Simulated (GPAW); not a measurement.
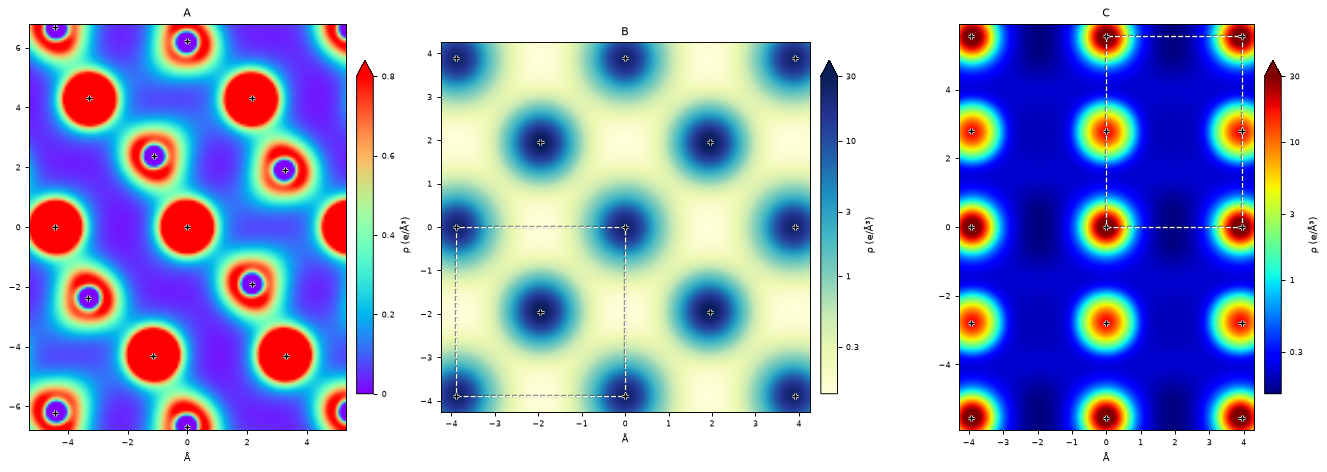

The valence charge density (pseudo) of 3 systems, each on a plane through atoms (crosses mark nuclei in the plane).

The calculation used Kohn-Sham DFT of a periodic cell, PBEsol, PAW data sets made by gpaw-setup for the functional in GPAW 26.7.0.

System 1: AgPt$_{3}$, the (010) plane of the conventional cell. Space group Pm-3m; computed pressure about 8 GPa in this cell.

```
CELL_PARAMETERS angstrom
3.90000 0.00000 0.00000
0.00000 3.90000 0.00000
0.00000 0.00000 3.90000
ATOMIC_POSITIONS crystal
Pt 0.50000 0.50000 0.00000
Pt 0.50000 0.00000 0.50000
Pt 0.00000 0.50000 0.50000
Ag 0.00000 0.00000 0.00000
```

System 2: Ti$_{3}$Ni, the (101) plane of the conventional cell. Space group Pm-3m; a cell that goes back to a database of computed crystals (as listed there, or changed since), not necessarily the ambient phase; computed pressure about −5 GPa in this cell; spin-polarised.

System 3: InP$_{3}$, the (110) plane of the conventional cell. Space group R-3m.

```yaml
crystal:
  lattice:
    - [7.44900, 0.00000, 0.00000]
    - [-3.72450, 6.45102, 0.00000]
    - [0.00000, 0.00000, 9.88500]
  atoms:
    - { symbol: In, position: [0.66667, 0.33333, 0.05783] }
    - { symbol: In, position: [0.33333, 0.66667, 0.39117] }
    - { symbol: In, position: [0.00000, 0.00000, 0.72450] }
    - { symbol: In, position: [0.00000, 0.00000, 0.27550] }
    - { symbol: In, position: [0.66667, 0.33333, 0.60883] }
    - { symbol: In, position: [0.33333, 0.66667, 0.94217] }
    - { symbol: P, position: [0.14837, 0.29673, 0.05533] }
    - { symbol: P, position: [0.81503, 0.63007, 0.38867] }
    - { symbol: P, position: [0.48170, 0.96340, 0.72200] }
    - { symbol: P, position: [0.70327, 0.85163, 0.05533] }
    - { symbol: P, position: [0.36993, 0.18497, 0.38867] }
    - { symbol: P, position: [0.03660, 0.51830, 0.72200] }
    - { symbol: P, position: [0.14837, 0.85163, 0.05533] }
    - { symbol: P, position: [0.81503, 0.18497, 0.38867] }
    - { symbol: P, position: [0.48170, 0.51830, 0.72200] }
    - { symbol: P, position: [0.96340, 0.48170, 0.27800] }
    - { symbol: P, position: [0.63007, 0.81503, 0.61133] }
    - { symbol: P, position: [0.29673, 0.14837, 0.94467] }
    - { symbol: P, position: [0.51830, 0.03660, 0.27800] }
    - { symbol: P, position: [0.18497, 0.36993, 0.61133] }
    - { symbol: P, position: [0.85163, 0.70327, 0.94467] }
    - { symbol: P, position: [0.51830, 0.48170, 0.27800] }
    - { symbol: P, position: [0.18497, 0.81503, 0.61133] }
    - { symbol: P, position: [0.85163, 0.14837, 0.94467] }
```

### Match each panel to its system.

Panel A is system 3, InP$_{3}$: the plane holds In and P. In–P (2.64 Å): ρ is about 0.4 e/Å³ halfway. Panel B is system 1, AgPt$_{3}$: the plane holds Pt and Ag. Ag–Pt (2.76 Å): ρ is about 0.33 e/Å³ halfway. Panel C is system 2, Ti$_{3}$Ni: the plane holds Ni and Ti. Ti–Ni (2.78 Å): ρ at the midpoint is about 0.24 e/Å³.

Timing: 3 timed runs behind this (PBEsol single point; inputs of 4 to 8 atoms) took 50 s to 2.3 min of wall time each, on one thread of Arm Neoverse V1 or Arm Neoverse V2. The hosts were shared with other jobs, which can slow a run.
